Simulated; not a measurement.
## What a change does: geometry relaxation on Li4La8H4O11

System: Li4La8H4O11 (defect cell, 27 atoms in the cell, total charge +2).
Method of run A: DFT PBEsol, scalar-relativistic, plane waves, PAW, spin-polarised.

The structure derives from a Materials Project entry. Text and figures count atoms from 1; the logs count them from 0 in places.

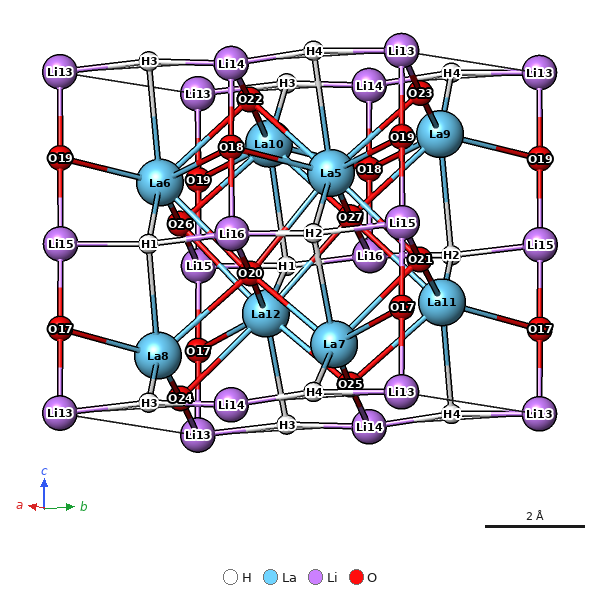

**Figure 1.** The starting structure (ball-and-stick view of the cell of the calculation, seen at an oblique angle; atoms are numbered from 1 in the order of the input).

Input, run A:
```yaml
crystal:
  lattice:
    - [1.7675757094, 1.8695458635, 6.3910379092]
    - [-7.0703028376, 0.0, 0.0]
    - [0.0, -7.4781834541, 0.0]
  atoms:
    - { symbol: H, position: [-0.0004455628, 0.2586825758, 0.4810004145] }
    - { symbol: H, position: [0.0030442589, 0.7425779646, 0.4818920018] }
    - { symbol: H, position: [-0.0043338835, 0.2576811941, 0.0164148151] }
    - { symbol: H, position: [-0.0006263283, 0.7417028818, 0.0172549161] }
    - { symbol: La, position: [0.7221216729, 0.6807573377, 0.6808224064] }
    - { symbol: La, position: [0.7261225674, 0.1816647064, 0.6833536839] }
    - { symbol: La, position: [0.7158870272, 0.6875744257, 0.1785391564] }
    - { symbol: La, position: [0.7187097809, 0.1728352146, 0.1774074933] }
    - { symbol: La, position: [0.2726678785, 0.8185717362, 0.81493799] }
    - { symbol: La, position: [0.2767254748, 0.3196099062, 0.8175289215] }
    - { symbol: La, position: [0.2800748765, 0.8273718809, 0.3209163887] }
    - { symbol: La, position: [0.2829634116, 0.3127596641, 0.3197776041] }
    - { symbol: Li, position: [0.004483494, 0.0011462685, 0.0011209978] }
    - { symbol: Li, position: [0.0021211779, 0.5016443923, -0.005624188], spin: 1.0 }
    - { symbol: Li, position: [-0.0052317533, -0.000686827, 0.4973149148] }
    - { symbol: Li, position: [-0.0085224661, 0.4997288079, 0.4970021689], spin: 1.0 }
    - { symbol: O, position: [-0.0006310512, 0.0001269268, 0.2491529115] }
    - { symbol: O, position: [-0.0005289922, 0.5001241199, 0.7491791186] }
    - { symbol: O, position: [-0.0005432025, 0.000195714, 0.7491792138] }
    - { symbol: O, position: [0.6552743184, 0.4176245447, 0.4068903892] }
    - { symbol: O, position: [0.6505946642, 0.9112015515, 0.4174165949] }
    - { symbol: O, position: [0.648613599, 0.4126964419, 0.9173814354] }
    - { symbol: O, position: [0.6454898343, 0.9110264442, 0.9054659003] }
    - { symbol: O, position: [0.3481659025, 0.0891212466, 0.0809962525] }
    - { symbol: O, position: [0.3436088022, 0.5826000635, 0.0914513566] }
    - { symbol: O, position: [0.3532370901, 0.0892246788, 0.592737554] }
    - { symbol: O, position: [0.3502932181, 0.5876668537, 0.5809021777] }
  host:
    lattice:
      - [-1.7675757094, 1.8695458635, 6.3910379092]
      - [1.7675757094, -1.8695458635, 6.3910379092]
      - [1.7675757094, 1.8695458635, -6.3910379092]
    atoms:
      - { symbol: H, position: [0.0, 0.5, 0.5] }
      - { symbol: La, position: [0.3635853593, 0.3635853593, 0.0] }
      - { symbol: La, position: [0.6364146407, 0.6364146407, 0.0] }
      - { symbol: Li, position: [0.0, 0.0, 0.0] }
      - { symbol: O, position: [0.5, 0.0, 0.5] }
      - { symbol: O, position: [0.8238554293, 0.8238554293, 0.0] }
      - { symbol: O, position: [0.1761445707, 0.1761445707, 0.0] }
total_charge: 2
basis:
  ecutwfc: 420
  xc_grid: 2
kpoints:
  mp_grid: { grid: [2, 2, 2], shift: [0.5, 0.5, 0.5] }
hamiltonian:
  xc: pbesol
scf:
  occupations: { method: gaussian, width: 0.02 }
  lower_state_search: "off"
output:
  forces: true
  stress: false
  eigenvalues: true
  populations: true
  charged_corrections:
    defect_position: [0.0, 0.5, 0.25]
    epsilon: [[34.4715, 0.0, 0.0], [0.0, 26.5987, 0.0], [0.0, 0.0, 34.3477]]
magnetization:
  spin_polarized: true
relax:
  adjacent_minimum: "off"
  f_tol: 0.03
  max_steps: 40
```

Launched with:
```bash
dft run input.yaml --threads 8 --pin off --max-ram 14336MiB --backend cpu --events-out ev --progress --plain --runs-dir out
```

Hardware: 8 threads of Arm Neoverse V1, 24 GiB of memory available, shared host.

Output, shortened to warnings, some set-up lines, iterations and results (run A):
```
WARN: the starting moments were not kept: the SCF closed with an absolute magnetisation of 1.5e-4 μB, where they sum to 2 μB in size (2 sites). That is at most 0.1 of that sum. Measured as dr2_m measures the in/out step, that magnetisation stands 1.2e-9 eV from none, at or under the dr2_threshold of 2.3e-5 eV: it is no larger than a step whose dr2_m would equal this threshold. The system may hold …
Basis set: ecut = 420 eV, 6607 PW (Γ), exchange–correlation on 96×96×100 points (8 copies of the dense FFT grid, shifted against one another)
Symmetry: 1 space group operations
k-points: 4 of 8 (time reversal used)
Initial density: superposition of atomic densities (chi_scale 0.1, normalization cell, long waves kept (reshape's long-wave potential 0.13 eV rms))
[...]
SCF iter   1: F=—  HF=-56402.083658 eV  |F-HF|=—  |Δ(HF+E_count)|=         —  Δρ=5.56e-2 (↑5.20e-2 ↓5.56e-2)  dr2=2.83e1  dr2_m=3.79e0  M=0.000 μB ∫|m|=0.188 μB  β_m=0.30  …
SCF iter   2: F=—  HF=-56398.676324 eV  |F-HF|=—  |Δ(HF+E_count)|=    3.41e0  Δρ=3.20e-2 (↑2.81e-2 ↓3.20e-2)  dr2=6.35e0  dr2_m=1.89e0  M=0.000 μB ∫|m|=0.135 μB  β_m=0.30  …
SCF iter   3: F=—  HF=-56398.188857 eV  |F-HF|=—  |Δ(HF+E_count)|=   4.87e-1  Δρ=2.20e-2 (↑1.92e-2 ↓2.20e-2)  dr2=2.80e0  dr2_m=9.42e-1  M=0.000 μB ∫|m|=0.108 μB  β_m=0.30  …
SCF iter   4: F=—  HF=-56397.791494 eV  |F-HF|=—  |Δ(HF+E_count)|=   3.97e-1  Δρ=1.31e-2 (↑1.29e-2 ↓1.31e-2)  dr2=1.44e-1  dr2_m=4.71e-1  M=0.000 μB ∫|m|=0.085 μB  β_m=0.30  …
SCF iter   5: F=—  HF=-56397.899786 eV  |F-HF|=—  |Δ(HF+E_count)|=   1.08e-1  Δρ=9.11e-3 (↑8.89e-3 ↓9.11e-3)  dr2=5.53e-2  dr2_m=2.35e-1  M=0.000 μB ∫|m|=0.067 μB  β_m=0.30  …
[... 55 lines ...]
SCF iter   6: F=—  HF=-56398.376010 eV  |F-HF|=—  |Δ(HF+E_count)|=   3.98e-7  Δρ=4.99e-6 (↑4.90e-6 ↓4.99e-6)  dr2=2.13e-7  dr2_m=1.31e-8  M=0.000 μB ∫|m|=0.000 μB  β_m=0.72  …
SCF iter   7: F=-56398.376010 eV  HF=-56398.376010 eV  |F-HF|=3.17e-9  |Δ(HF+E_count)|=   7.71e-8  Δρ=1.44e-6 (↑1.39e-6 ↓1.44e-6)  dr2=1.95e-8  dr2_m=7.68e-10  M=0.000 μB …
SCF iter   8: F=-56398.376010 eV  HF=-56398.376010 eV  |F-HF|=5.43e-9  |Δ(HF+E_count)|=   9.84e-9  Δρ=7.58e-7 (↑7.58e-7 ↓7.58e-7)  dr2=6.84e-9  dr2_m=3.44e-13  M=0.000 μB …
SCF 6 converged in 8 iterations: F = -56398.376010 eV  dr2 = 6.84e-9
relax step   6: F+E_penalty+E_count = -56398.37601049 eV  Δ(F+E_penalty+E_count) = -2.128e-3 eV  max|allowed force component| = 1.270e-2 eV/Å  Δτ_max = 0.0150 Å  (8 SCF …
SCF converged after 8 iterations
Magnetization: 0.0000 μB (84.0000 up, 84.0000 down)
Absolute magnetization: 0.0000 μB (∫|ρ↑−ρ↓|, with the PAW one-centre terms)
Spin contamination: 0.0000 ħ² per cell (⟨S²⟩ above its minimum at these occupations)
Per-site moments (μB) at R_I (Å): [(1.3715932417910096e-9, 0.7060205844480898), (-1.3008707664915457e-9, 0.7111100557172281), (-5.125433083125564e-10, 0.7111196443000826), (9.698529339369425e-10, 0.7060370473799759), (4.3496096427861007e-10, 1.0004612092455987), (-1.0302264564958177e-10, …
Free energy (F): -56398.376010 eV
Harris-Foulkes:  -56398.376010 eV  (|F-HF|=5.43e-9)
Internal energy: -56398.376010 eV  (E = F + TS)
E sigma→0 (E₀):  -56398.376010 eV
Fermi energy:    11.311227 eV
--- Per-component energies (eV) ---
  E_band       = -248.641979
  E_kinetic    = 3591.790997
  E_local      = -5910.778562  (includes V_loc(G=0)·N_el)
  E_nonlocal   = 1180.937398
  E_hartree    = 2079.794458
  E_xc         = -1986.349378
  E_vxc        = -2308.374562  (∫ρ·V_xc dr)
  E_paw        = -44384.762323  (= ΣΔE_a)
  E_vpaw       = -961.825926  (= ΣTr[D̂ρ^β])
  E_aug_tail   = 0.021780  (compensation charges beyond the density's cutoff)
  E_ewald      = -10970.774623
  E_core_change = 1.744243  (= ΣΔE_core)
  E_smearing   = -0.000000  (= −TS)
  E_closure    = -0.000000  (closes the sum)
  E_deformation_potential = 43.918198  (in the stress; not in F)
  Σ components = -56398.376010   (vs F -56398.376010, Δ=0.00e0)
--- Forces (eV/Å), atoms counted from 1 ---
  atom   1  H     -0.00774762     0.00197101     0.00070209
  atom   2  H     -0.01270344    -0.00131678    -0.00345265
  atom   3  H      0.01221355     0.00145691     0.00342714
  atom   4  H      0.00757498    -0.00229800    -0.00084996
[...]
```

The input of run B differs as follows (lines with − go, lines with + come):
```diff
-    - { symbol: Li, position: [0.0021211779, 0.5016443923, -0.005624188], spin: 1.0 }
+    - { symbol: Li, position: [0.0021211779, 0.5016443923, -0.005624188], spin: 0.5 }
-    - { symbol: Li, position: [-0.0085224661, 0.4997288079, 0.4970021689], spin: 1.0 }
+    - { symbol: Li, position: [-0.0085224661, 0.4997288079, 0.4970021689], spin: 0.5 }
-total_charge: 2
+total_charge: 1
+  write_density: true
+  write_potential: true
+  elf: true
+  volumetric_format: npy
```

What does this change do to the results?

The total energies belong to different systems, so their difference says nothing on which is more stable or more accurate. The gap on the mesh goes from 2.14 to 0.59 eV. The net moment of the cell goes from 0.00 to 1.00 μB. A charged cell is computed with a uniform neutralising background, so its energy and pressure depend on the cell and aren't those of a real crystal. The SCF takes 47 iterations over all geometry steps against 53.

Output, shortened to warnings, some set-up lines, iterations and results (run B):
```
Basis set: ecut = 420 eV, 6607 PW (Γ), exchange–correlation on 96×96×100 points (8 copies of the dense FFT grid, shifted against one another)
Symmetry: 1 space group operations
k-points: 4 of 8 (time reversal used)
Initial density: superposition of atomic densities (chi_scale 0.1, normalization cell, long waves kept (reshape's long-wave potential 0.13 eV rms))
[...]
SCF iter   1: F=—  HF=-56392.913472 eV  |F-HF|=—  |Δ(HF+E_count)|=         —  Δρ=5.08e-2 (↑4.91e-2 ↓5.08e-2)  dr2=3.82e1  dr2_m=9.48e-1  M=0.007 μB ∫|m|=0.098 μB  β_m=0.30  …
SCF iter   2: F=—  HF=-56387.283226 eV  |F-HF|=—  |Δ(HF+E_count)|=    5.63e0  Δρ=2.20e-2 (↑1.96e-2 ↓2.20e-2)  dr2=6.82e0  dr2_m=4.70e-1  M=0.265 μB ∫|m|=0.281 μB  β_m=0.30  …
SCF iter   3: F=—  HF=-56386.686975 eV  |F-HF|=—  |Δ(HF+E_count)|=   5.96e-1  Δρ=1.51e-2 (↑1.35e-2 ↓1.51e-2)  dr2=3.53e0  dr2_m=2.42e-1  M=0.616 μB ∫|m|=0.621 μB  β_m=0.30  …
SCF iter   4: F=—  HF=-56385.973738 eV  |F-HF|=—  |Δ(HF+E_count)|=   7.13e-1  Δρ=8.14e-3 (↑7.94e-3 ↓8.14e-3)  dr2=3.16e-1  dr2_m=1.35e-1  M=0.973 μB ∫|m|=0.977 μB  β_m=0.30  …
SCF iter   5: F=—  HF=-56386.049433 eV  |F-HF|=—  |Δ(HF+E_count)|=   7.57e-2  Δρ=5.54e-3 (↑5.40e-3 ↓5.54e-3)  dr2=1.50e-1  dr2_m=6.95e-2  M=1.000 μB ∫|m|=1.007 μB  β_m=0.30  …
[... 47 lines ...]
SCF iter   6: F=—  HF=-56386.201195 eV  |F-HF|=—  |Δ(HF+E_count)|=   1.23e-8  Δρ=3.26e-6 (↑3.19e-6 ↓3.26e-6)  dr2=1.15e-7  dr2_m=1.92e-9  M=1.000 μB ∫|m|=1.044 μB  β_m=0.65  …
SCF iter   7: F=-56386.201195 eV  HF=-56386.201195 eV  |F-HF|=1.58e-9  |Δ(HF+E_count)|=  2.55e-10  Δρ=8.21e-7 (↑7.63e-7 ↓8.21e-7)  dr2=5.76e-9  dr2_m=3.45e-10  M=1.000 μB …
SCF iter   8: F=-56386.201195 eV  HF=-56386.201195 eV  |F-HF|=3.86e-10  |Δ(HF+E_count)|=   2.68e-9  Δρ=2.59e-7 (↑2.52e-7 ↓2.59e-7)  dr2=7.71e-10  dr2_m=3.93e-12  M=1.000 μB …
SCF 5 converged in 8 iterations: F = -56386.201195 eV  dr2 = 7.71e-10
relax step   5: F+E_penalty+E_count = -56386.20119511 eV  Δ(F+E_penalty+E_count) = -1.253e-3 eV  max|allowed force component| = 8.750e-3 eV/Å  Δτ_max = 0.0105 Å  (8 SCF …
SCF converged after 8 iterations
Magnetization: 1.0000 μB (85.0000 up, 84.0000 down)
Absolute magnetization: 1.0449 μB (∫|ρ↑−ρ↓|, with the PAW one-centre terms)
Spin contamination: 0.0026 ħ² per cell (⟨S²⟩ above its minimum at these occupations)
Per-site moments (μB) at R_I (Å): [(-0.00217001421702799, 0.7094194979621263), (-0.0014797408212761005, 0.7124577820290449), (-0.0014789093122915108, 0.7124819954130029), (-0.0021696776905100125, 0.7094307733523219), (0.00717045815249199, 0.9904439412437399), (0.005978869450841908, …
Free energy (F): -56386.201195 eV
Harris-Foulkes:  -56386.201195 eV  (|F-HF|=3.86e-10)
Internal energy: -56386.201195 eV  (E = F + TS)
E sigma→0 (E₀):  -56386.201195 eV
Fermi energy:    12.401999 eV
--- Per-component energies (eV) ---
  E_band       = -244.402063
  E_kinetic    = 3606.626904
  E_local      = -5866.281767  (includes V_loc(G=0)·N_el)
  E_nonlocal   = 1183.772637
  E_hartree    = 2057.818132
  E_xc         = -1995.643492
  E_vxc        = -2320.525058  (∫ρ·V_xc dr)
  E_paw        = -44386.592282  (= ΣΔE_a)
  E_vpaw       = -963.653194  (= ΣTr[D̂ρ^β])
  E_aug_tail   = 0.021808  (compensation charges beyond the density's cutoff)
  E_ewald      = -10987.667378
  E_core_change = 1.744243  (= ΣΔE_core)
  E_smearing   = -0.000000  (= −TS)
  E_closure    = -0.000000  (closes the sum)
  E_deformation_potential = 21.959099  (in the stress; not in F)
  Σ components = -56386.201195   (vs F -56386.201195, Δ=0.00e0)
--- Forces (eV/Å), atoms counted from 1 ---
  atom   1  H     -0.00621060     0.00210828    -0.00129293
  atom   2  H      0.00168265     0.00182228     0.00045028
  atom   3  H     -0.00205193    -0.00187117    -0.00030655
  atom   4  H      0.00646525    -0.00236295     0.00130284
[...]
```

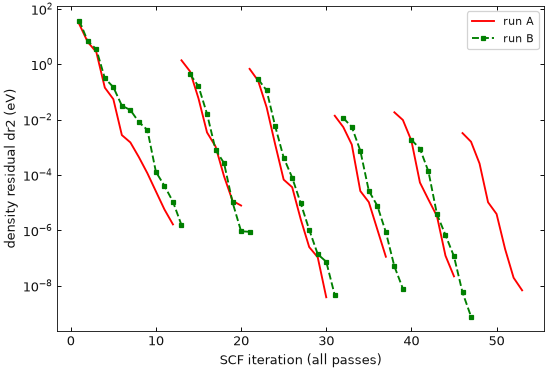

**Figure 2.** Convergence of the two runs: density residual dr2 against the SCF iteration. A break in a curve parts two SCF passes. Run A takes 53 iterations in all, and run B takes 47.

The two runs side by side:

| quantity | run A | run B |
| --- | --- | --- |
| outcome | converged | converged |
| free energy per atom (eV) | −2088.8287 | −2088.3778 |
| gap on the mesh (eV) | 2.14 | 0.59 |
| net moment of the cell (μB) | 0.00 | 1.00 |
| absolute moment of the cell (μB) | 0.00 | 1.04 |
| largest force (eV/Å) | 0.013 | 0.009 |
| SCF iterations | 53 | 47 |
| irreducible k-points | 4 | 4 |
| wall time (shared host) | 58 s | 61 s |

For both runs: The electronic state found may not be the lowest one. For run A: Warnings: some starting moments were not kept.
